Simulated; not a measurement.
# NiS (P6_3/mmc): further runs

One crystal, NiS, is run at these levels: BLYP, SVWN5, PBE; tasks: relaxation of cell and atoms, single point.

Program: an electronic-structure code. These are calculated values, not measurements. Logs are shortened: lines on timing, memory, paths and dates and some standing lists are left out, and cuts for length are marked.

## Step 1: The crystal as given

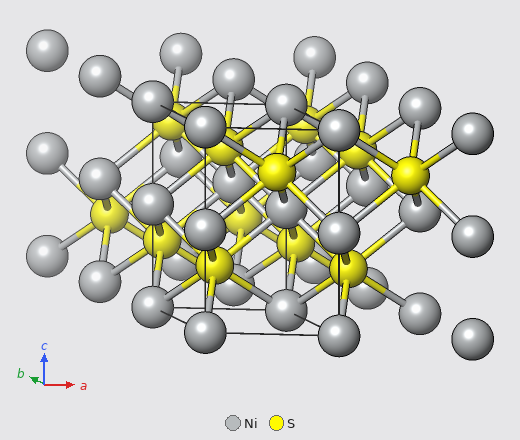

The structure, seen slightly off an axis (nickel light grey, sulfur yellow).

## Step 2: Relaxation of cell and atoms, BLYP, collinear spin, ferromagnetic start

File input.yaml:

```yaml
crystal:
  lattice:
    - [3.425, 0.0, 0.0]
    - [-1.7125, 2.966137008, 0.0]
    - [0.0, 0.0, 5.34]
  atoms:
    - { symbol: Ni, position: [0.0, 0.0, 0.5], spin: 1.0 }
    - { symbol: Ni, position: [0.0, 0.0, 0.0], spin: 1.0 }
    - { symbol: S, position: [0.6666666667, 0.3333333333, 0.75] }
    - { symbol: S, position: [0.3333333333, 0.6666666667, 0.25] }
hamiltonian:
  xc: blyp
  pseudopotentials: { kind: paw }
magnetization:
  spin_polarized: true
kpoints:
  mp_grid: { grid: [9, 9, 5] }
scf:
  occupations: { method: fermi_dirac, width: 0.05 }
output:
  forces: true
  stress: true
relax:
  f_tol: 0.01
  max_steps: 40
  cell: { stress_tol: 0.05 }
```

Potentials or basis: built-in PAW.

Run with:

```console
> dft run input.yaml --threads 2 --pin off --max-ram 5120MiB --backend cpu --events-out ev --progress --plain --runs-dir out
```

Standard output:

```text
Warning: RAYON_NUM_THREADS=2 ignored (pool sized by the plan → 2); use --threads N
Engine: dft, aarch64-unknown-linux-gnu
Pseudopotentials: kind: paw
Pseudopotential: Ni, paw, valence charge 18, recommended cutoff 420 eV (normal), Ni.paw
Pseudopotential: S, paw, valence charge 6, recommended cutoff 420 eV (normal), S.paw
Functional definition: BLYP
  parameter beta = 0.0042
  parameter a = 0.04918
  parameter b = 0.132
  parameter c = 0.2533
  parameter d = 0.349
  exchange = b88_x(beta = beta)
  correlation = lyp_c(a = a, b = b, c = c, d = d)
Crystal: 4 atoms, lattice volume = 54.249 Å³
Basis set: ecut = 420 eV, 1085 PW (Γ), exchange–correlation on 48×48×72 points (8 copies of the dense FFT grid, shifted against one another)
Bands: 30, of which v1, the nominal top of the filled ones, is band 24 counted from 1 (23 counted from 0)
Symmetry: 24 space group operations
Space group: P63/mmc (ITA 194), of the structure as read, at distance tolerance 3.8e-5 Å
Magnetic group: BNS 194.263 (UNI 1493), of the structure as read, at distance tolerance 3.8e-5 Å
k-points: 36 of 405
Non-local potential: Ni, projectors of the file, l = 0: 3, l = 1: 2, l = 2: 3, l = 3: 1
Non-local potential: S, projectors of the file, l = 0: 2, l = 1: 2, l = 2: 2
PAW form: soft (Blöchl's): semilocal exchange-correlation on the pseudo side does not see the compensation charge
PAW frozen core: Ni, regenerated for the run's functional, and the local potential with it (the file was generated under x = pbe(κ = 0.804, μ = 0.2195149727645171), c = pbe(β = 0.06672455060314922))
PAW frozen core: S, regenerated for the run's functional, and the local potential with it (the file was generated under x = pbe(κ = 0.804, μ = 0.2195149727645171), c = pbe(β = 0.06672455060314922))
PAW one-centre angular grid: Ni, 590 points (default); XC on 64 Gauss nodes
PAW one-centre angular grid: S, 110 points (default); XC on 64 Gauss nodes
Initial density: superposition of atomic densities (chi_scale 0.1, normalization cell)
Starting moments: Σ|m| = 2 μB on 2 of 4 sites
Initial wavefunctions: pseudopotential atomic-orbital guess
Functional: x = b88, c = lyp
iter 1 solved again at ethr=1.41e-3 eV; its pass at ethr=3.10e-3 eV (dr2=6.75e-1 eV) is discarded
SCF iter   1: F=—  HF=-13506.666998 eV  |F-HF|=—  |Δ(HF+E_count)|=         —  Δρ=3.84e-2 (↑1.97e-2 ↓3.84e-2)  dr2=6.73e-1  dr2_m=9.55e-2  M=1.831 μB ∫|m|=1.834 μB  β_m=0.30  ethr=1.41e-3  ⟨swp⟩=1.0  Hψ=11271  notcnv=0
Mixer restart at iter 1: flushing history
preconditioner: auto → Kerker (q_TF=auto, 2.673 Å⁻¹)  [metal: Δε(μ)=0.004 eV  Ē_g=8.286 eV  σ=0.050 eV  W_gap=0.02  n_scr=22 (ndim 8)  ℏωp=28.5 eV  f_vac=0.000  D(μ)=3.59/eV (n_scr^D=34)]
spin=Collinear: Kerker preconditioning applied to the charge; magnetization (m = ρ↑ − ρ↓) channel mixes plain (no charge-response kernel on spin).
SCF iter   2: F=—  HF=-13507.964676 eV  |F-HF|=—  |Δ(HF+E_count)|=    1.30e0  Δρ=3.60e-2 (↑1.34e-2 ↓3.60e-2)  dr2=5.92e-1  dr2_m=1.10e-1  M=1.678 μB ∫|m|=1.681 μB  β_m=0.65  ethr=1.40e-3  ⟨swp⟩=2.0  Hψ=2523  notcnv=0
SCF iter   3: F=—  HF=-13509.842628 eV  |F-HF|=—  |Δ(HF+E_count)|=    1.88e0  Δρ=2.89e-2 (↑1.09e-2 ↓2.89e-2)  dr2=3.85e-1  dr2_m=1.58e-1  M=1.408 μB ∫|m|=1.413 μB  β_m=0.82  ethr=1.23e-3  ⟨swp⟩=2.2  Hψ=3461  notcnv=0
SCF iter   4: F=—  HF=-13510.615594 eV  |F-HF|=—  |Δ(HF+E_count)|=   7.73e-1  Δρ=4.61e-2 (↑1.01e-2 ↓4.61e-2)  dr2=1.19e0  dr2_m=1.88e-1  M=0.875 μB ∫|m|=0.891 μB  β_m=0.34  ethr=8.03e-4  ⟨swp⟩=2.4  Hψ=4322  notcnv=0  defer=15  recentre
SCF iter   5: F=—  HF=-13510.231001 eV  |F-HF|=—  |Δ(HF+E_count)|=   3.85e-1  Δρ=1.74e-2 (↑1.74e-2 ↓1.36e-2)  dr2=8.09e-2  dr2_m=8.13e-2  M=1.069 μB ∫|m|=1.075 μB  β_m=0.53  ethr=8.03e-4  ⟨swp⟩=2.9  Hψ=4222  notcnv=0  defer=15
SCF iter   6: F=—  HF=-13510.600981 eV  |F-HF|=—  |Δ(HF+E_count)|=         —  Δρ=2.82e-2 (↑2.82e-2 ↓1.17e-2)  dr2=1.24e-1  dr2_m=1.91e-1  M=0.208 μB ∫|m|=0.236 μB  β_m=0.71  ethr=1.69e-4  ⟨swp⟩=2.9  Hψ=4382  notcnv=0  defer=12
Mixer restart at iter 6: flushing history
SCF iter   7: F=—  HF=-13510.598772 eV  |F-HF|=—  |Δ(HF+E_count)|=   2.21e-3  Δρ=2.06e-2 (↑3.50e-3 ↓2.06e-2)  dr2=1.37e-1  dr2_m=5.15e-2  M=0.121 μB ∫|m|=0.137 μB  β_m=0.77  ethr=1.69e-4  ⟨swp⟩=2.7  Hψ=4336  notcnv=0  defer=12
SCF iter   8: F=—  HF=-13510.647329 eV  |F-HF|=—  |Δ(HF+E_count)|=   4.86e-2  Δρ=1.98e-2 (↑1.98e-2 ↓9.64e-3)  dr2=2.68e-1  dr2_m=1.42e-2  M=0.078 μB ∫|m|=0.087 μB  β_m=0.63  ethr=1.69e-4  ⟨swp⟩=3.0  Hψ=5197  notcnv=0  defer=12
SCF iter   9: F=—  HF=-13510.569151 eV  |F-HF|=—  |Δ(HF+E_count)|=   7.82e-2  Δρ=2.84e-3 (↑1.34e-3 ↓2.84e-3)  dr2=7.29e-3  dr2_m=3.39e-4  M=0.020 μB ∫|m|=0.023 μB  β_m=0.79  ethr=1.69e-4  ⟨swp⟩=2.3  Hψ=4207  notcnv=0  defer=12
SCF iter  10: F=—  HF=-13510.567862 eV  |F-HF|=—  |Δ(HF+E_count)|=   1.29e-3  Δρ=4.32e-4 (↑4.32e-4 ↓3.58e-4)  dr2=1.68e-4  dr2_m=1.16e-6  M=0.001 μB ∫|m|=0.002 μB  β_m=0.90  ethr=1.52e-5  ⟨swp⟩=2.2  Hψ=3470  notcnv=0  defer=9
SCF iter  11: F=—  HF=-13510.568005 eV  |F-HF|=—  |Δ(HF+E_count)|=   1.43e-4  Δρ=3.16e-4 (↑3.16e-4 ↓1.74e-4)  dr2=8.07e-5  dr2_m=3.15e-6  M=0.002 μB ∫|m|=0.002 μB  β_m=0.95  ethr=3.49e-7  ⟨swp⟩=2.4  Hψ=3159  notcnv=0  defer=9
SCF iter  12: F=—  HF=-13510.568018 eV  |F-HF|=—  |Δ(HF+E_count)|=   1.24e-5  Δρ=4.16e-5 (↑4.16e-5 ↓1.88e-5)  dr2=8.33e-7  dr2_m=3.04e-7  M=0.000 μB ∫|m|=0.001 μB  β_m=0.97  ethr=1.68e-7  ⟨swp⟩=2.0  Hψ=2833  notcnv=0  defer=9
SCF iter  13: F=—  HF=-13510.568018 eV  |F-HF|=—  |Δ(HF+E_count)|=   3.86e-7  Δρ=8.12e-6 (↑8.12e-6 ↓6.16e-6)  dr2=3.18e-8  dr2_m=1.88e-8  M=-0.000 μB ∫|m|=0.000 μB  β_m=0.99  ethr=1.73e-9  ⟨swp⟩=2.2  Hψ=3701  notcnv=0  defer=9
SCF iter  14: F=—  HF=-13510.568018 eV  |F-HF|=—  |Δ(HF+E_count)|=   1.77e-8  Δρ=4.20e-6 (↑4.20e-6 ↓1.27e-6)  dr2=1.23e-8  dr2_m=1.52e-9  M=-0.000 μB ∫|m|=0.000 μB  β_m=0.96  ethr=6.63e-11  ⟨swp⟩=2.0  Hψ=3388  notcnv=0  defer=9
[... 65 lines left out ...]
Initial wavefunctions: pseudopotential atomic-orbital guess (no wavefunctions were taken with the density)
iter 1 solved again at ethr=8.19e-8 eV; its pass at ethr=3.10e-3 eV (dr2=3.93e-5 eV) is discarded
SCF iter   1: F=—  HF=-13510.643837 eV  |F-HF|=—  |Δ(HF+E_count)|=         —  Δρ=3.95e-4 (↑3.95e-4 ↓3.95e-4)  dr2=2.38e-5  dr2_m=6.14e-11  M=-0.000 μB ∫|m|=0.000 μB  β_m=0.65  ethr=8.19e-8  ⟨swp⟩=3.1  Hψ=15046  notcnv=0
preconditioner: auto → none  [metal: Δε(μ)=0.073 eV  Ē_g=8.272 eV  σ=0.050 eV  W_gap=0.34  n_scr=8 (ndim 8)  ℏωp=27.7 eV  f_vac=0.006  D(μ)=2.82/eV (n_scr^D=22)]
SCF iter   2: F=—  HF=-13510.648493 eV  |F-HF|=—  |Δ(HF+E_count)|=   4.66e-3  Δρ=1.80e-4 (↑1.80e-4 ↓1.80e-4)  dr2=2.76e-5  dr2_m=1.91e-11  M=-0.000 μB ∫|m|=0.000 μB  β_m=0.36  ethr=4.95e-8  ⟨swp⟩=2.0  Hψ=3312  notcnv=0
SCF iter   3: F=—  HF=-13510.648294 eV  |F-HF|=—  |Δ(HF+E_count)|=   1.99e-4  Δρ=1.58e-4 (↑1.58e-4 ↓1.58e-4)  dr2=3.19e-6  dr2_m=1.93e-11  M=-0.000 μB ∫|m|=0.000 μB  β_m=0.40  ethr=4.95e-8  ⟨swp⟩=2.3  Hψ=3380  notcnv=0
SCF iter   4: F=—  HF=-13510.649076 eV  |F-HF|=—  |Δ(HF+E_count)|=   7.82e-4  Δρ=4.69e-5 (↑4.69e-5 ↓4.69e-5)  dr2=2.30e-7  dr2_m=6.66e-12  M=-0.000 μB ∫|m|=0.000 μB  β_m=0.46  ethr=6.65e-9  ⟨swp⟩=1.9  Hψ=2702  notcnv=0
SCF iter   5: F=—  HF=-13510.649151 eV  |F-HF|=—  |Δ(HF+E_count)|=   7.47e-5  Δρ=1.69e-5 (↑1.69e-5 ↓1.68e-5)  dr2=1.86e-7  dr2_m=2.44e-12  M=-0.000 μB ∫|m|=0.000 μB  β_m=0.73  ethr=4.79e-10  ⟨swp⟩=2.0  Hψ=3164  notcnv=0
SCF iter   6: F=—  HF=-13510.649160 eV  |F-HF|=—  |Δ(HF+E_count)|=   8.97e-6  Δρ=3.08e-6 (↑3.08e-6 ↓3.06e-6)  dr2=1.64e-8  dr2_m=1.62e-13  M=-0.000 μB ∫|m|=0.000 μB  β_m=0.81  ethr=3.88e-10  ⟨swp⟩=2.6  Hψ=4029  notcnv=0
SCF iter   7: F=—  HF=-13510.649160 eV  |F-HF|=—  |Δ(HF+E_count)|=   1.45e-7  Δρ=1.05e-6 (↑1.05e-6 ↓1.04e-6)  dr2=2.25e-9  dr2_m=1.29e-14  M=-0.000 μB ∫|m|=0.000 μB  β_m=0.86  ethr=3.41e-11  ⟨swp⟩=2.0  Hψ=3332  notcnv=0
SCF iter   8: F=—  HF=-13510.649148 eV  |F-HF|=—  |Δ(HF+E_count)|=   1.21e-5  Δρ=9.79e-7 (↑9.79e-7 ↓9.79e-7)  dr2=1.05e-9  dr2_m=5.87e-17  M=-0.000 μB ∫|m|=0.000 μB  β_m=0.93  ethr=4.69e-12  ⟨swp⟩=3.0  Hψ=4796  notcnv=0
SCF iter   9: F=—  HF=-13510.649148 eV  |F-HF|=—  |Δ(HF+E_count)|=  4.73e-10  Δρ=9.64e-7 (↑9.64e-7 ↓9.64e-7)  dr2=1.02e-9  dr2_m=2.50e-17  M=-0.000 μB ∫|m|=0.000 μB  β_m=0.95  ethr=2.19e-12  ⟨swp⟩=1.0  Hψ=2160  notcnv=0
SCF iter  10: F=—  HF=-13510.649148 eV  |F-HF|=—  |Δ(HF+E_count)|=   1.92e-9  Δρ=8.85e-7 (↑8.85e-7 ↓8.85e-7)  dr2=8.68e-10  dr2_m=4.07e-17  M=0.000 μB ∫|m|=0.000 μB  β_m=0.97  ethr=2.11e-12  ⟨swp⟩=1.0  Hψ=2160  notcnv=0
SCF iter  11: F=—  HF=-13510.649148 eV  |F-HF|=—  |Δ(HF+E_count)|=   5.70e-9  Δρ=5.20e-7 (↑5.20e-7 ↓5.20e-7)  dr2=2.97e-10  dr2_m=2.06e-17  M=-0.000 μB ∫|m|=0.000 μB  β_m=0.99  ethr=1.81e-12  ⟨swp⟩=2.0  Hψ=3276  notcnv=0
SCF iter  12: F=-13510.649148 eV  HF=-13510.649148 eV  |F-HF|=1.11e-10  |Δ(HF+E_count)|=   3.05e-9  Δρ=1.03e-7 (↑1.03e-7 ↓1.03e-7)  dr2=1.17e-11  dr2_m=2.73e-18  M=0.000 μB ∫|m|=0.000 μB  ethr=1.00e-12  ⟨swp⟩=2.9  Hψ=7628  notcnv=0
the starting moments were not kept: the SCF closed with an absolute magnetisation of 3.0e-9 μB, where they sum to 2 μB in size (2 sites). That is at most 0.1 of that sum. Measured as dr2_m measures the in/out step, that magnetisation stands 5.0e-18 eV from none, at or under the dr2_threshold of 4.0e-11 eV: it is no larger than a step whose dr2_m would equal this threshold.
SCF 6 converged in 12 iterations: F = -13510.649148 eV  dr2 = 1.17e-11
relax step   6: F+E_penalty+E_count = -13510.64914777 eV  Δ(F+E_penalty+E_count) = -7.387e-4 eV  max|allowed force component| = 2.637e-16 eV/Å  Δτ_max = 0.0000 Å  P = +0.021 GPa  Ω = 57.508 Å³  stress off target by 2.66e-2 GPa  SCF on the basis re-selected at this cell (its energy is not comparable with the rows above)  (12 SCF iters)
basis re-selected at this cell: Δ(F+E_penalty+E_count) = -7.387e-4 eV, ΔP = +0.021 GPa vs the last step (what re-selecting the basis moved, of the pressure what is left beyond the Pulay correction that the steps carried, after the strain that the cell walked since its last selection, with what the two solves' SCF thresholds leave and, on support functions, any second-order correction that the steps lacked; it is no measure of the basis error at this ecutwfc). This SCF's stress stands 2.66e-2 GPa from its target on what of the cell is left free (relax.cell.stress_tol is 5.00e-2 GPa) and its largest allowed force component is 2.64e-16 eV/Å (relax.f_tol is 1.00e-2 eV/Å): within both
SCF converged after 12 iterations
Magnetization: 0.0000 μB (24.0000 up, 24.0000 down)
Absolute magnetization: 0.0000 μB (∫|ρ↑−ρ↓|, with the PAW one-centre terms)
Spin contamination: 0.0000 ħ² per cell (⟨S²⟩ above its minimum at these occupations)
Per-site moments (μB) at R_I (Å): [(9.021702099712683e-10, 1.0041984528805443), (9.021702515210471e-10, 1.004198452880544), (-8.091960166647932e-11, 1.004198452880544), (-8.091948297544582e-11, 1.0041984528805443)]
Free energy (F): -13510.649148 eV
Harris-Foulkes:  -13510.649148 eV  (|F-HF|=1.11e-10)
Internal energy: -13510.625679 eV  (E = F + TS)
E sigma→0 (E₀):  -13510.637413 eV
Entropy (-TS):   -0.023469 eV (-5.867 meV/atom)
Fermi energy:    12.297286 eV
--- Per-component energies (eV) ---
  E_band       = -715.788107
  E_kinetic    = 780.260452
  E_local      = -9178.119405  (includes V_loc(G=0)·N_el)
  E_nonlocal   = 1334.537320
  E_hartree    = 3904.221742
  E_xc         = -356.695679
  E_vxc        = -382.200616  (∫ρ·V_xc dr)
  E_paw        = -4503.833000  (= ΣΔE_a)
  E_vpaw       = -1078.710327  (= ΣTr[D̂ρ^β])
  E_aug_tail   = 0.000963  (compensation charges beyond the density's cutoff)
  E_ewald      = -5491.041304
  E_core_change = 0.043232  (= ΣΔE_core)
  E_smearing   = -0.023469  (= −TS)
  E_closure    = 0.000000  (closes the sum)
  Σ components = -13510.649148   (vs F -13510.649148, Δ=0.00e0)
--- Forces (eV/Å), atoms counted from 1 ---
  atom   1  Ni    -0.00000000    -0.00000000     0.00000000
  atom   2  Ni     0.00000000     0.00000000    -0.00000000
  atom   3  S     -0.00000000    -0.00000000     0.00000000
  atom   4  S      0.00000000     0.00000000    -0.00000000
  max |Σ_I F_I| component: 1.85e-17 eV/Å
--- Stress (GPa, compression-positive) ---
        0.026590       0.000000      -0.000000
        0.000000       0.026590       0.000000
       -0.000000       0.000000       0.009865
  P = ⅓ Tr σ = 0.0210 GPa (0.210 kbar)
--- Relaxed structure (5 steps of the walk, 5 accepted, 1 SCFs on fresh bases) ---
  F+E_penalty+E_count = -13510.64914777 eV   max|allowed force component| = 2.637e-16 eV/Å   (the final SCF, on the basis selected at the relaxed cell)
  cell:  # Å, volume = 57.5076 Å³
    - [3.5236041563180565, 1.8586549454980122e-33, -2.3233186818725153e-34]
    - [-1.7618020781590282, 3.0515307122518713, 1.6659950486085435e-18]
    - [-3.622342120034785e-34, 2.999326577171735e-18, 5.348357077447129]
  atoms:
    - { symbol: Ni, position: [-2.8888949165808538e-34, 9.62964972193618e-35, 0.5] }
    - { symbol: Ni, position: [-2.3603050767456184e-34, 5.174155544076898e-35, 3.005508652289694e-35] }
    - { symbol: S, position: [0.6666666666666667, 0.33333333333333337, 0.7500000000000001] }
    - { symbol: S, position: [0.33333333333333337, 0.6666666666666667, 0.25] }
```

Wall time 25 s (2 threads of Arm Neoverse V1, shared host); peak memory 0.4 GiB.

What came out:

```yaml
Free_energy: -13510.6491 eV
Relaxed_volume: 14.38 Å³/atom
Relaxed_cell: a = 3.524 Å, b = 3.524 Å, c = 5.348 Å, α = 90.00°, β = 90.00°, γ = 120.00°
Space_group_after_relaxing: P6_3/mmc (No. 194)
Energy_gained_by_relaxing: 20.3 meV/atom
Ionic_steps: 6
Pressure_after_relaxing: 0.0 GPa
Net_moment: 0.00 μB per cell
Absolute_moment: 0.00 μB per cell
```

The path:
```csv
step,energy change (eV),largest force (eV/Å),volume (Å³)
1,0.0000,0.0000,54.25
2,-0.0652,0.0000,55.98
3,-0.0801,0.0000,57.30
4,-0.0804,0.0000,57.49
5,-0.0804,0.0000,57.51
6,-0.0811,0.0000,57.51
```

Final structure:
```cif
data_structure
_symmetry_space_group_name_H-M 'P 1'
_symmetry_Int_Tables_number 1
_cell_length_a 3.5236
_cell_length_b 3.5236
_cell_length_c 5.3484
_cell_angle_alpha 90.000
_cell_angle_beta 90.000
_cell_angle_gamma 120.000
_cell_volume 57.51
loop_
_atom_site_label
_atom_site_type_symbol
_atom_site_fract_x
_atom_site_fract_y
_atom_site_fract_z
_atom_site_occupancy
Ni1 Ni 0.00000 0.00000 0.50000 1
Ni2 Ni 0.00000 0.00000 0.00000 1
S1 S 0.66667 0.33333 0.75000 1
S2 S 0.33333 0.66667 0.25000 1
```

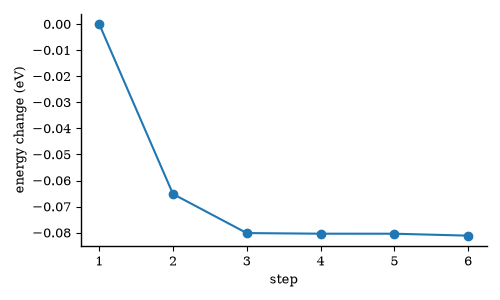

Energy along the run.

Caveat: the plane-wave basis is chosen anew once the cell has moved, so the energies of steps on either side of that aren't comparable; the starting moments weren't kept.

(Part 1 of 2 ends here.)
